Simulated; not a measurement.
Read the following structure.

```yaml
crystal:
  lattice:
    - [2.46563, 0.00000, 0.00000]
    - [-1.23281, 2.13417, 0.00000]
    - [0.00000, 0.00000, 26.00000]
  atoms:
    - { symbol: C, position: [0.66670, 0.33340, 0.50000] }
    - { symbol: C, position: [0.33330, 0.66660, 0.50000] }
```

> What does this file describe?

The element is carbon. The cell holds two atoms. The C atoms are each bonded to three C in a trigonal planar arrangement at 1.42 Å. The contacts within bonding distance build C layers parallel to (001).

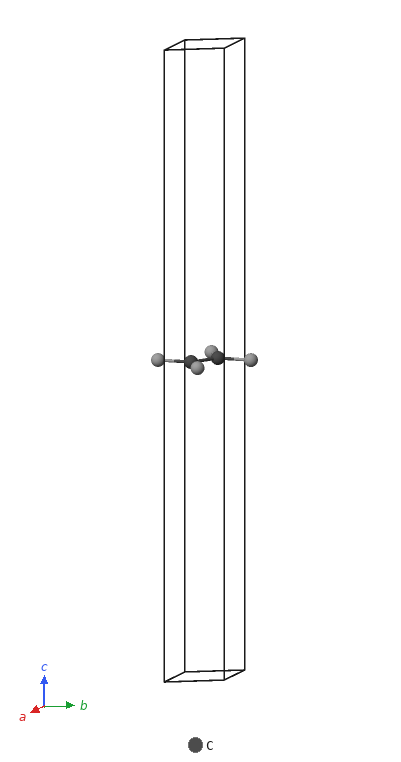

Ball-and-stick representation of a periodic structure, projected slightly off an axis. One simulation cell is framed, with atoms on its boundary repeated. Bonded neighbours in the next cells are drawn too, in fainter colours. Colours: carbon dark grey.

The model was built from a structure based on an entry of the Crystallography Open Database, from which a slab or single sheet was cut. Earlier steps of the study may have refined or changed the cell and positions. It was run through an electronic-structure code as a DFT input.

Cost: the PBE+D3(BJ) single point behind this (2 atoms in its input) needed 2.4 s (wall time) on one thread (processor not recorded). The program was a development build.
